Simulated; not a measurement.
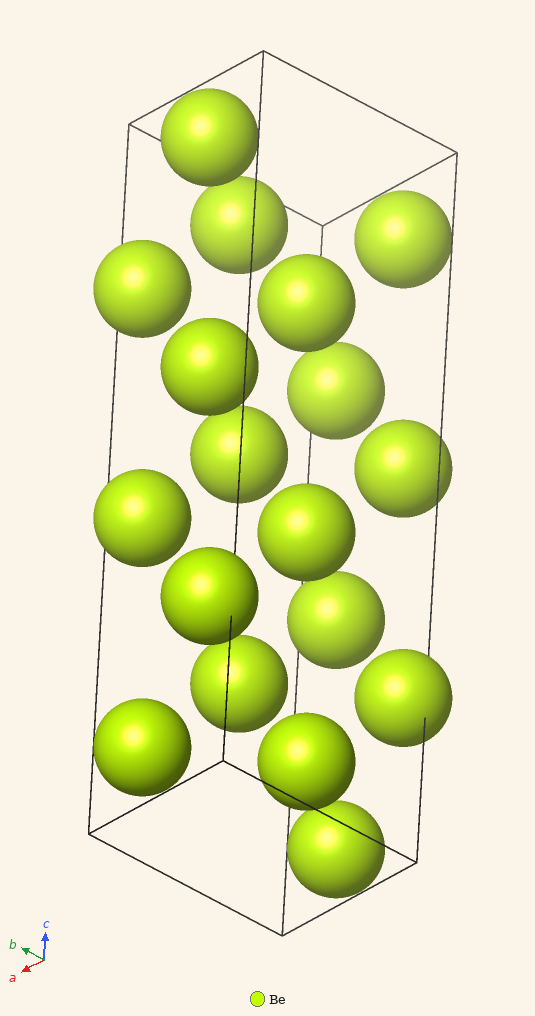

Structure drawing (spheres-only), viewed from a general direction. Thin lines show the conventional unit cell, with boundary atoms drawn in all their periodic places.

Cell dimensions are a = 2.500 Å, b = 3.536 Å, c = 10.635 Å, α = 90.00°, β = 94.04°, γ = 90.00°.

What is the cell content?

12 (beryllium), counting shared atoms by their share.

Identify the Bravais lattice.

Base-centred monoclinic.

Name the space group.

C2/m (No. 12), with Be on 4i, Be on 4i and Be on 4i.

Provenance: a structure listed in the Materials Project. The cell was then strained or its atoms displaced on purpose. It was run through an electronic-structure code as a DFT input.

At this level of theory the cell isn't at rest (compressed, at 4 GPa and force components up to 1.4 eV/Å), so its distances can differ from those at equilibrium, the more so the softer the solid.

Time and hardware: the PBE single point behind this (6 atoms in its input) took 27 s of wall time on 2 threads of Arm Neoverse V1, with a peak memory of 0.85 GiB. The host was shared, so the time is rough. The program was a development build.
